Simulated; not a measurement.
Cell and atoms:

```cif
data_structure
_symmetry_space_group_name_H-M 'P 1'
_symmetry_Int_Tables_number 1
_cell_length_a 3.3571
_cell_length_b 3.3571
_cell_length_c 8.3401
_cell_angle_alpha 90.000
_cell_angle_beta 90.000
_cell_angle_gamma 90.000
_cell_volume 94.00
loop_
_atom_site_label
_atom_site_type_symbol
_atom_site_fract_x
_atom_site_fract_y
_atom_site_fract_z
_atom_site_occupancy
I1 I 0.00000 0.00000 0.00000 1
I2 I 0.50000 0.50000 0.50000 1
```

Before looking at a picture, describe the arrangement of atoms.

Answer. The element is iodine. Space group: I4/mmm (No. 139). Lattice: body-centred tetragonal. The cell holds two atoms. Each I atom has four I in a square planar arrangement at 3.36 Å around it. The contacts within bonding distance build I layers parallel to (001).

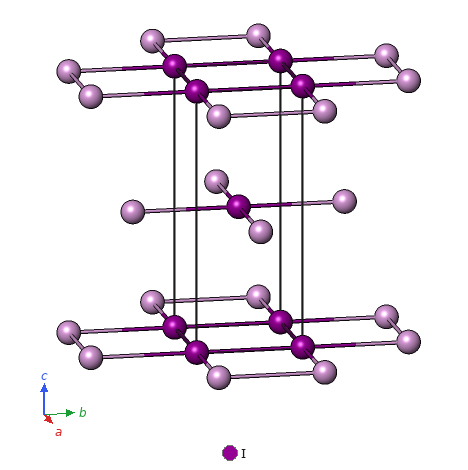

Drawn in the ball-and-stick manner and seen slightly off an axis. The parallelepiped is the conventional unit cell. Bonded atoms from the next cells complete the picture, in fainter colours.

The structure comes from a structure listed in the Materials Project. The cell was then strained or its atoms displaced on purpose. It was run through an electronic-structure code as a DFT input.

Cost: the r2SCAN single point behind this took 70 s on one thread of Arm Neoverse N1. Command: `dft run input.yaml --threads 1 --pin off --max-ram 1331MiB --backend cpu --events-out ev --progress --plain --runs-dir out`. The host was shared, so the time is rough. The program was a development build.
